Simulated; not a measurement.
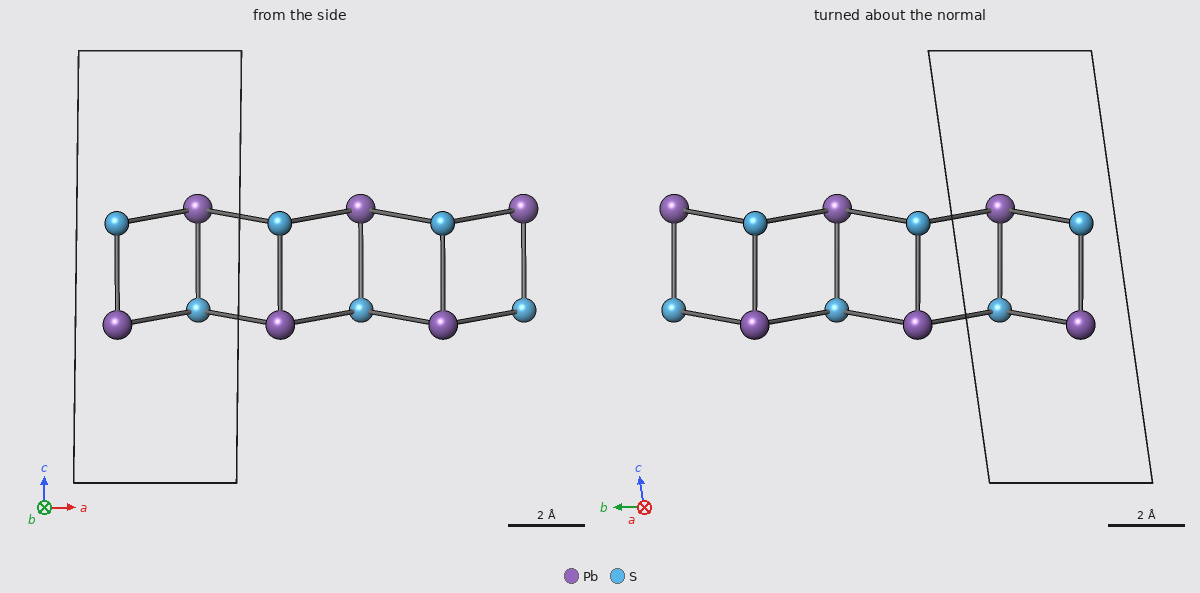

A ball-and-stick picture of a periodic sheet, seen from the side and turned about the normal. The surface normal points up in side views; the box is the simulation cell. 3×3 cells are drawn in the plane, with atoms at the edges repeated.

The cell holds 2 Pb, 2 S.

Q: Give the thickness from the bottom atom to the top atom.

A: About 3.1 Å from the lowest to the highest atom, with about 8 Å of vacuum to the next image.

Q: How are the atoms coordinated and connected?

A: The neighbours of Pb are five S in a distorted square pyramidal arrangement at about 2.7 to 3.1 Å. The coordination shell of S holds five Pb in a distorted square pyramidal arrangement at about 2.7 to 3.1 Å. The contacts within bonding distance build PbS layers parallel to the surface.

The structure comes from a structure listed in the Materials Project, with elements exchanged, so it need not be a known form of the compound. The cell was then strained or its atoms displaced on purpose. It went into a calculation with the program.

Time and hardware: the PBE single point behind this (4 atoms in its input) took 20 s (wall time) on one thread (processor not recorded). The program was a development build.
